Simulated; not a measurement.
System: Zn16S16O (cell with a defect).

Input

```
crystal:
  lattice:
    - [-5.4423087469, -5.4423087469, 5.4423087469]
    - [5.4423087469, 5.4423087469, 5.4423087469]
    - [-5.4423087469, 5.4423087469, -5.4423087469]
  atoms:
    - { symbol: Zn, position: [0.25, 0.5, 0.25] }
    - { symbol: Zn, position: [0.5, 0.5, 0.0] }
    - { symbol: Zn, position: [0.25, 0.75, 0.0] }
    - { symbol: Zn, position: [0.75, 0.5, 0.75] }
    - { symbol: Zn, position: [0.5, 0.75, 0.75] }
    - { symbol: Zn, position: [0.25, 0.0, 0.75] }
    - { symbol: Zn, position: [0.0, 0.5, 0.5] }
    - { symbol: Zn, position: [0.75, 0.75, 0.5] }
    - { symbol: Zn, position: [0.5, 0.0, 0.5] }
    - { symbol: Zn, position: [0.25, 0.25, 0.5] }
    - { symbol: Zn, position: [0.0, 0.75, 0.25] }
    - { symbol: Zn, position: [0.75, 0.0, 0.25] }
    - { symbol: Zn, position: [0.5, 0.25, 0.25] }
    - { symbol: Zn, position: [0.0, 0.0, 0.0] }
    - { symbol: Zn, position: [0.75, 0.25, 0.0] }
    - { symbol: Zn, position: [0.0, 0.25, 0.75] }
    - { symbol: S, position: [0.0, 0.25, 0.0] }
    - { symbol: S, position: [0.25, 0.25, 0.75] }
    - { symbol: S, position: [0.0, 0.5, 0.75] }
    - { symbol: S, position: [0.5, 0.25, 0.5] }
    - { symbol: S, position: [0.25, 0.5, 0.5] }
    - { symbol: S, position: [0.0, 0.75, 0.5] }
    - { symbol: S, position: [0.75, 0.25, 0.25] }
    - { symbol: S, position: [0.5, 0.5, 0.25] }
    - { symbol: S, position: [0.25, 0.75, 0.25] }
    - { symbol: S, position: [0.0, 0.0, 0.25] }
    - { symbol: S, position: [0.75, 0.5, 0.0] }
    - { symbol: S, position: [0.5, 0.75, 0.0] }
    - { symbol: S, position: [0.25, 0.0, 0.0] }
    - { symbol: S, position: [0.75, 0.75, 0.75] }
    - { symbol: S, position: [0.5, 0.0, 0.75] }
    - { symbol: S, position: [0.75, 0.0, 0.5] }
    - { symbol: O, position: [0.0, 0.5, 0.0] }
  host:
    lattice:
      - [0.0, 2.7211543734, 2.7211543734]
      - [2.7211543734, 0.0, 2.7211543734]
      - [2.7211543734, 2.7211543734, 0.0]
    atoms:
      - { symbol: Zn, position: [0.0, 0.0, 0.0] }
      - { symbol: S, position: [0.25, 0.25, 0.25] }
basis:
  ecutwfc: 420
  xc_grid: 2
kpoints:
  mp_grid: { grid: [2, 2, 2], shift: [0.5, 0.5, 0.5] }
hamiltonian:
  xc: pbe
scf:
  occupations: { method: gaussian, width: 0.01 }
output:
  forces: true
  stress: false
  eigenvalues: true
  charged_corrections:
    defect_position: [0.0, 0.5, 0.0]
    epsilon: [[9.3732, 0.0, 0.0], [0.0, 9.3732, 0.0], [0.0, 0.0, 9.3732]]
  write_density: true
  write_potential: true
  elf: true
  volumetric_format: npy
relax:
  adjacent_minimum: "off"
  f_tol: 0.025
  max_steps: 45
```

Command:

```sh
dft run input.yaml --threads 4 --pin off --max-ram 10240MiB --backend cpu --events-out ev --progress --plain --runs-dir out
```

The fields are those of the run's last geometry, not of the input's.

These are results of an electronic-structure code, DFT PBE, scalar-relativistic, plane waves, PAW, not measurements.

Q: What can the converged valence pseudo-density and electron localisation function tell about the bonding?

A: Zn–S (2.32 Å): the density is about 0.49 e/Å³ at the midpoint; the ELF peaks at about 0.90 in the valence shell of S, 0.8 Å from its nucleus, and is about 0.55 at the midpoint.
Zn–O (2.62 Å): the density is about 0.16 e/Å³ at the midpoint; the ELF is about 0.10 at the midpoint: no localised pair shows between them.
Zn–S (2.37 Å): ρ at the midpoint is about 0.48 e/Å³; the ELF peaks at about 0.90 in the valence shell of S, 0.9 Å from its nucleus, and is about 0.55 at the midpoint.

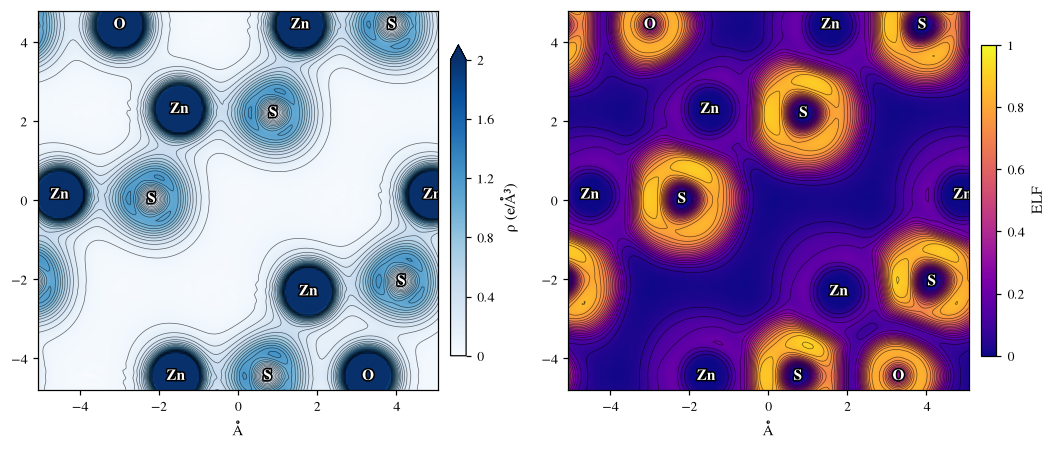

Computed valence pseudo-density and electron localisation function on the (011̄) plane of the calculation cell, in this order. 

The density is the valence pseudo-density of a PAW calculation; it isn't the true density close to the nuclei.

Cost: a run of the PBE relaxation behind this (33 atoms in its input) needed 2.5 min of wall time on 4 threads of Arm Neoverse V1, with a peak memory of 1.4 GiB. The machine was shared, so the time is rough. The program was a development build.
